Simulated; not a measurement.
Band-structure calculation, with input and output: MoSi2

- system: MoSi2 (3 atoms in the cell)
- method: DFT, PBE, all-electron LAPW, scalar-relativistic, no spin polarisation

The structure derives from an entry of the Crystallography Open Database. It belongs to a series of runs on one base structure; here: zz strain of +2 %. Figures and captions count atoms from 1; the log counts them from 0 in places.

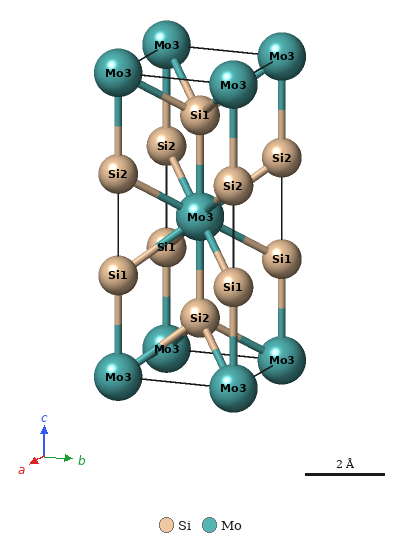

The input geometry (ball-and-stick view of the cell 2 times as large as that of the calculation, set on its symmetry axes, seen slightly off an axis; atoms are numbered from 1 in the order of the input).

## Input
```yaml
crystal:
  lattice:
    - [-1.6, 1.6, 4.00911]
    - [1.6, -1.6, 4.00911]
    - [1.6, 1.6, -4.00911]
  atoms:
    - { symbol: Si, position: [0.333, 0.333, 0.0] }
    - { symbol: Si, position: [0.667, 0.667, 0.0] }
    - { symbol: Mo, position: [0.0, 0.0, 0.0] }
kpoints:
  mp_grid: { grid: [12, 12, 16] }
  band_path:
    path:
      - [0.0, 0.0, 0.0]
      - [0.0, 0.0, 0.5]
      - [0.25, 0.25, 0.25]
      - [0.0, 0.5, 0.0]
      - [0.0, 0.0, 0.0]
      - [0.5, 0.5, -0.5]
      - [0.2898184206, 0.7101815794, -0.2898184206]
      - [-0.2898184206, 0.2898184206, 0.2898184206]
      - [0.0, 0.0, 0.0]
    npoints: 5
scf:
  occupations: { method: fermi_dirac, width: 0.03 }
hamiltonian:
  xc: pbe
  pseudopotentials: { kind: all_electron, lapw: { basis_error: 0.001 } }
output:
  forces: true
  stress: true
  eigenvalues: true
```

Run on 1 thread of Intel Xeon (Sapphire Rapids), 64 GiB of memory available, shared host.

Launch command:
```bash
dft run input.yaml --threads 1 --pin off --max-ram 6144MiB --backend cpu --events-out ev --progress --plain --runs-dir out
```

## What the program printed
```
Warning: crystal.symmetry: narrowed to the stabiliser of the k-point mesh — unitary ops 16 → 4; excluded 12 operations that carry a point of the 12×12×16 mesh (shift [0, 0, 0]) off the mesh (the run samples exactly the mesh kpoints.mp_grid names, as under crystal.symmetry.detect: false, and its converged state has the mesh's symmetry, not the crystal's; ε∞, the Born charges and the force constants of a linear response (`dielectric:` by the response, `phonons.method: dfpt`) are averaged over those of the crystal's operations that the state keeps within a tolerance, where `mesh_tensors`, `unaveraged_element` or `gamma_mean_max_change_ev_ang2` stands beside them; a row that `dielectric.field_direction` solves alone is averaged likewise, with nothing beside; a Γ-centred mesh of equal divisions is mapped onto itself by every operation and keeps the whole group, as does a half-shifted one under kpoints.further_shifts: images)
LAPW: plane waves up to 7.605 Å⁻¹, error target 1.0e-3 eV per atom; small_component_spin mean_spin; Si in spheres of 1.174 Å, 12 of its electrons in bands, Dirac shells []; Mo in spheres of 1.455 Å, 24 of its electrons in bands, Dirac shells [] (how accurate: hamiltonian.pseudopotentials.lapw.basis_error, Limitations)
Engine: dft, x86_64-unknown-linux-gnu
Pseudopotentials: kind: all_electron
Pseudopotential: Si, LAPW, valence charge 12, lapw/all_electron/scalar/gaussian/Si, Koelling and Harmon's equation, gaussian nucleus
Pseudopotential: Mo, LAPW, valence charge 24, lapw/all_electron/scalar/gaussian/Mo, Koelling and Harmon's equation, gaussian nucleus
Functional definition: PBE
  parameter kappa = 0.804
  parameter beta = 0.06672455060314922
  exchange = pbe_x(kappa = kappa, mu = beta*pi^2/3)
  correlation = pbe_c(beta = beta)
Crystal: 3 atoms, lattice volume = 41.053 Å³
Basis set: ecut = 220.33530738108644 eV, 309 PW (Γ), FFT grids on a1+a3, a2+a3, a3, exchange–correlation at level 2
Bands: 29, of which v1, the nominal top of the filled ones, is band 24 counted from 1 (23 counted from 0)
Symmetry: 4 space group operations
k-points: 632 of 2304
Non-local potential: Si, projectors of the file, none
Non-local potential: Mo, projectors of the file, none
Initial density: superposition of atomic densities (chi_scale 0.1, normalization cell, long waves kept (reshape's long-wave potential 0.00 eV rms))
Initial wavefunctions: plane waves of lowest kinetic energy (no species holds an atomic orbital)
Functional: x = pbe(κ = 0.804, μ = 0.2195149727645171), c = pbe(β = 0.06672455060314922)
iter 1 solved again at ethr=1.82e-3 eV; its pass at ethr=1.00e-1 eV (dr2=8.72e-1 eV) is discarded
SCF iter   1: F=—  HF=-125964.691359 eV  |F-HF|=—  |Δ(HF+E_count)|=         —  Δρ=4.22e-2  dr2=8.74e-1  ethr=1.82e-3  ⟨swp⟩=2.0  Hψ=121665  notcnv=0
preconditioner: auto → Kerker (q_TF=auto, 2.800 Å⁻¹)  [metal: Δε(μ)=0.009 eV  Ē_g=8.385 eV  σ=0.030 eV  W_gap=0.07  n_scr=14 (ndim 8)  ℏωp=21.7 eV  f_vac=0.000  D(μ)=0.71/eV (n_scr^D=2)]
SCF iter   2: F=—  HF=-125964.155946 eV  |F-HF|=—  |Δ(HF+E_count)|=   5.35e-1  Δρ=3.00e-2  dr2=7.83e-1  ethr=1.82e-3  ⟨swp⟩=3.0  Hψ=58374  notcnv=0  defer=1
iter 3 solved again at ethr=1.53e-4 eV; its pass at ethr=1.63e-3 eV (dr2=7.32e-2 eV) is discarded
SCF iter   3: F=—  HF=-125963.865644 eV  |F-HF|=—  |Δ(HF+E_count)|=   2.90e-1  Δρ=1.40e-2  dr2=7.30e-2  ethr=1.53e-4  ⟨swp⟩=2.0  Hψ=90826  notcnv=0
SCF iter   4: F=—  HF=-125963.843546 eV  |F-HF|=—  |Δ(HF+E_count)|=         —  Δρ=4.02e-3  dr2=1.34e-2  ethr=1.52e-4  ⟨swp⟩=2.0  Hψ=52444  notcnv=0
the basis was enlarged: its passes take 403.4 KiB over the memory plan, 1 of 1 planned eigensolver slots
SCF iter   5: F=—  HF=-125963.842839 eV  |F-HF|=—  |Δ(HF+E_count)|=   7.07e-4  Δρ=2.26e-3  dr2=3.57e-3  ethr=2.79e-5  ⟨swp⟩=2.1  Hψ=55064  notcnv=0  defer=1
SCF iter   6: F=—  HF=-125963.840967 eV  |F-HF|=—  |Δ(HF+E_count)|=   1.87e-3  Δρ=1.16e-3  dr2=9.68e-4  ethr=7.45e-6  ⟨swp⟩=2.0  Hψ=51922  notcnv=0
SCF iter   7: F=—  HF=-125963.840342 eV  |F-HF|=—  |Δ(HF+E_count)|=   6.25e-4  Δρ=2.78e-4  dr2=5.70e-5  ethr=2.02e-6  ⟨swp⟩=2.0  Hψ=51914  notcnv=0
SCF iter   8: F=—  HF=-125963.840309 eV  |F-HF|=—  |Δ(HF+E_count)|=   3.31e-5  Δρ=4.51e-5  dr2=1.55e-6  ethr=1.19e-7  ⟨swp⟩=2.0  Hψ=51912  notcnv=0
SCF iter   9: F=—  HF=-125963.840309 eV  |F-HF|=—  |Δ(HF+E_count)|=   2.85e-7  Δρ=1.65e-5  dr2=2.62e-7  ethr=3.23e-9  ⟨swp⟩=2.0  Hψ=51910  notcnv=0
SCF iter  10: F=-125963.840309 eV  HF=-125963.840309 eV  |F-HF|=2.41e-8  |Δ(HF+E_count)|=   5.07e-8  Δρ=4.09e-6  dr2=1.51e-8  ethr=5.46e-10  ⟨swp⟩=2.0  Hψ=51910  notcnv=0
SCF 1 converged in 10 iterations: F = -125963.840309 eV  dr2 = 1.51e-8
```

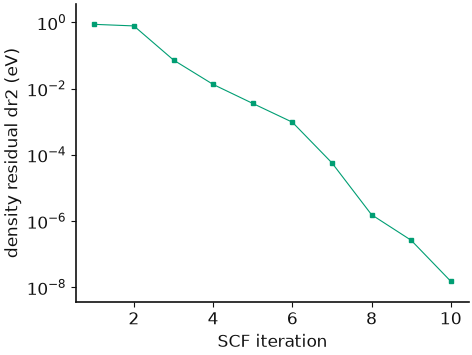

Convergence of the self-consistent field: density residual dr2 against the SCF iteration. The residual falls at every step.

```
NSCF: frozen V_eff on 41 k-points
SCF converged after 10 iterations
Free energy (F): -125963.840309 eV
Harris-Foulkes:  -125963.840309 eV  (|F-HF|=2.41e-8)
Internal energy: -125963.839516 eV  (E = F + TS)
E sigma→0 (E₀):  -125963.839912 eV
Entropy (-TS):   -0.000793 eV (-0.264 meV/atom)
Fermi energy:    17.784634 eV
--- Per-component energies (eV) ---
  E_band       = -3345.559203
  E_kinetic    = 130005.303360
  E_xc         = -4511.267858
  E_electrostatic = -251457.875018  (all electrons and nuclei)
  E_smearing   = -0.000793  (= −TS)
  E_closure    = 0.000000  (closes the sum)
  E_atoms      = -125940.636991  (free atoms, spherical and without spin; not in F)
  Σ components = -125963.840309   (vs F -125963.840309, Δ=0.00e0)
  Basis errors (estimates in eV, not in F): energy 3.2e-4 per atom: plane waves 2.8e-4 (1.5e-4 summed), levels above the bands 5.1e-72, relativity 2.7e-8, radial functions 4.3e-5, core shells 7.5e-7; eigenvalues (radial functions only) 1.6e-6; not estimated: angular momenta, meshes, grids; target (lapw.basis_error) 1.0e-3; muffin-tin radii Si 1.174 Å, Mo 1.455 Å
--- Forces (eV/Å), atoms counted from 1 ---
  atom   1  Si     0.00046029     0.00046029     0.32139309
  atom   2  Si    -0.00046029    -0.00046029    -0.32139309
  atom   3  Mo     0.00000000     0.00000000     0.00000000
  max |Σ_I F_I| component: 7.89e-31 eV/Å
--- Stress (GPa, compression-positive) ---
        0.803095       0.007812      -0.005287
        0.007812       0.803095      -0.005287
       -0.005287      -0.005287      -7.999539
  P = ⅓ Tr σ = -2.1311 GPa (-21.311 kbar)
--- Band table (eV; the first three rows and the last of 632) ---
  k-point 0: bands = ["-199.7074", "-199.6974", "-199.6782", "-199.6779", "-199.6777", "-116.7876", "-116.7859", "-72.8385", "-72.8385", "-72.8339", "-72.8339", "-72.8260", "-72.8202", "-43.0382", "-17.1980", "-17.0797", "-17.0791", "4.3967", "11.4744", "13.9779", "14.7694", "15.2075", "15.2077", "18.2214", "20.7897", "20.9152", "21.4395", "21.4397", "21.5722"]
  k-point 1: bands = ["-199.7074", "-199.6974", "-199.6782", "-199.6779", "-199.6777", "-116.7876", "-116.7860", "-72.8385", "-72.8383", "-72.8342", "-72.8339", "-72.8259", "-72.8202", "-43.0368", "-17.1960", "-17.0886", "-17.0878", "4.5170", "11.5847", "13.6555", "14.8047", "14.8929", "15.5579", "17.7867", "20.3764", "21.0918", "21.1769", "21.4828", "21.9024"]
  k-point 2: bands = ["-199.7074", "-199.6974", "-199.6782", "-199.6779", "-199.6777", "-116.7875", "-116.7860", "-72.8386", "-72.8379", "-72.8349", "-72.8339", "-72.8256", "-72.8203", "-43.0329", "-17.1905", "-17.1150", "-17.1110", "4.8717", "11.8860", "13.1495", "14.1678", "14.9148", "16.0463", "16.7832", "19.9111", "21.0808", "21.2549", "21.5683", "22.1299"]
  k-point 631: bands = ["-199.7074", "-199.6974", "-199.6782", "-199.6779", "-199.6777", "-116.7874", "-116.7862", "-72.8387", "-72.8387", "-72.8337", "-72.8337", "-72.8231", "-72.8230", "-43.0377", "-17.2178", "-17.0809", "-17.0804", "6.0855", "7.8414", "14.3379", "15.5062", "17.1386", "17.1389", "17.3195", "17.3195", "18.3356", "21.9147", "22.5736", "23.5362"]
```

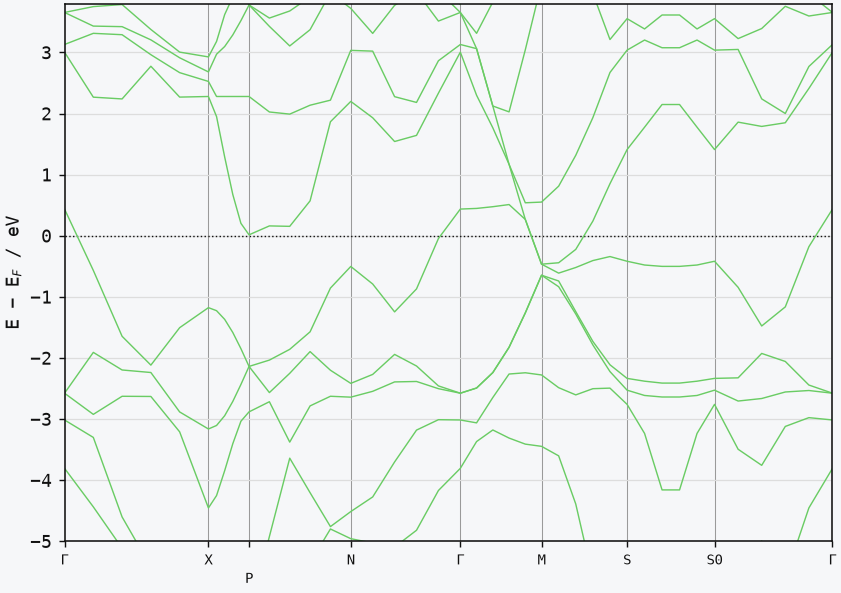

Band structure along Γ–X–P–N–Γ–M–S–S0–Γ, with energies from the Fermi level. Bands cross the Fermi level: a metal at this level of theory.

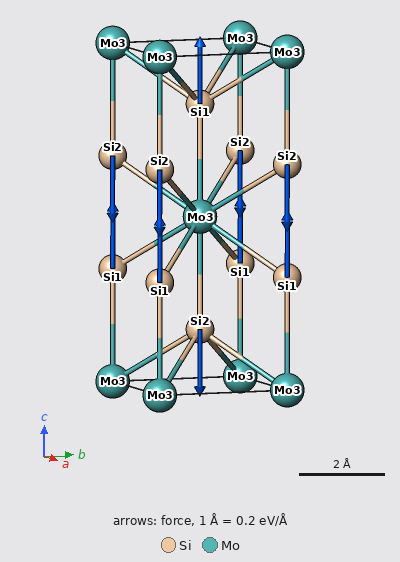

Forces on the atoms as blue arrows (ball-and-stick view of the cell 2 times as large as that of the calculation, set on its symmetry axes, seen slightly off an axis; atoms are numbered from 1 in the order of the input). The largest act on Si1, Si2 (0.32 eV/Å). The geometry is not a stationary point of this energy.

## Key numbers

```json
{"quantity": "outcome", "value": "converged"}
{"quantity": "space group (tolerance 0.01 Å)", "value": "I4/mmm (139)"}
{"quantity": "electrons in bands", "value": "48"}
{"quantity": "free energy", "value": "−125963.8403 eV"}
{"quantity": "Fermi energy", "value": "17.785 eV"}
{"quantity": "pressure", "value": "−2.13 GPa"}
{"quantity": "electronic character", "value": "metal"}
{"quantity": "largest force (length of the vector)", "value": "0.321 eV/Å"}
{"quantity": "wall time", "value": "2 min"}
{"quantity": "peak memory", "value": "1.7 GiB"}
```

## Remarks

The program warns: the k-point mesh lowers the symmetry that the run can use.
